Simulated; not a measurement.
Consider SnPbS2.

Input file:

```
crystal:
  lattice:
    - [4.116129058, 0.0, 0.0]
    - [0.0, 4.3961997763, 0.0]
    - [0.0, 0.0, 11.7215942603]
  atoms:
    - { symbol: Sn, position: [0.5, 0.3896541907, 0.3722180133] }
    - { symbol: Sn, position: [0.5, 0.6103458093, 0.8722180133] }
    - { symbol: Pb, position: [0.0, 0.1180707983, 0.6188744967] }
    - { symbol: Pb, position: [0.0, 0.8819292017, 0.1188744967] }
    - { symbol: S, position: [0.0, 0.2177122065, 0.8566757625] }
    - { symbol: S, position: [0.0, 0.7822877935, 0.3566757625] }
    - { symbol: S, position: [0.5, 0.3119681519, 0.1522327275] }
    - { symbol: S, position: [0.5, 0.6880318481, 0.6522327275] }
basis:
  ecutwfc: 420
kpoints:
  mp_grid: { grid: [8, 6, 4] }
  band_path: { path: [VBM, CBM], npoints: 2 }
hamiltonian:
  xc: pbe
scf:
  occupations: { method: gaussian, width: 0.02 }
output:
  forces: true
  stress: true
  eigenvalues: true
  write_density: true
  write_potential: true
  elf: true
  volumetric_format: npy
```

Launched as:

```sh
dft run input.yaml --threads 2 --pin off --max-ram 5120MiB --backend cpu --events-out ev --progress --plain --runs-dir out
```

Below, planes, directions and counts refer to the conventional cell (a = 4.12 Å, b = 4.40 Å, c = 11.72 Å, α = 90.00°, β = 90.00°, γ = 90.00°).

Space group Pmc2₁; a structure from a database of computed crystals, not necessarily the ambient phase.

All numbers below come from DFT PBE, scalar-relativistic, plane waves, PAW.

> Predict the valence pseudo-density and electron localisation function between the atoms.

Pb–S (2.82 Å): ρ at the midpoint is about 0.29 e/Å³; the ELF peaks at about 0.85 in the valence shell of S, 0.8 Å from its nucleus, and drops to about 0.25 between the two atoms.

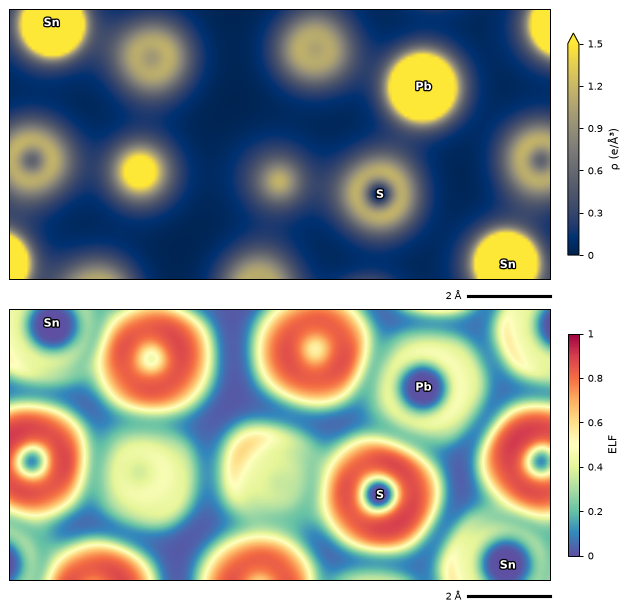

Computed valence pseudo-density and electron localisation function on the (111) plane of the conventional cell, in this order. Atoms just off the plane (Sn, 0.8 Å away, Pb, 0.7 Å away and S, 0.3 Å away) can leave unmarked features too.

In a PAW calculation such maps are meaningful between the atoms, not at the nuclei.

Run time: the PBE single point behind this (8 atoms in its input) took 1.9 min of wall time on 2 threads of Intel Xeon at 2.7 GHz, with a peak memory of 0.87 GiB. The host was shared, and the program was a development build.
